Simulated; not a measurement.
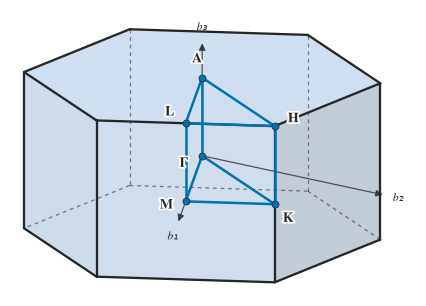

Crystal: AlAs, the end point of a relaxation in a fixed cell with DFT PBE, scalar-relativistic, plane waves, PAW. The figure shows the first Brillouin zone with its special points and a band path. The drawing is computed from the coordinates (standard cell, symmetry found to 0.002 Å).

Labels and path follow the convention of Hinuma et al. (2017), as computed by seekpath; the arrows show the directions of the reciprocal primitive vectors b₁, b₂, b₃.

Q: Name the Bravais lattice of the crystal.

A: A primitive hexagonal lattice (hP; extended symbol hP2). The zone is a hexagonal prism in its combinatorial type: 8 faces (6 with 4 edges, 2 with 6 edges), 18 edges, 12 vertices.

Q: In which order does the conventional band path visit the special points?

A: Γ–M–K–Γ–A–L–H–A | L–M | H–K

The PBE relaxation behind this (4 atoms in its input) took 10 s (wall time) on one thread of Arm Neoverse V2. The host was shared, so the time is rough. The program was a development build.
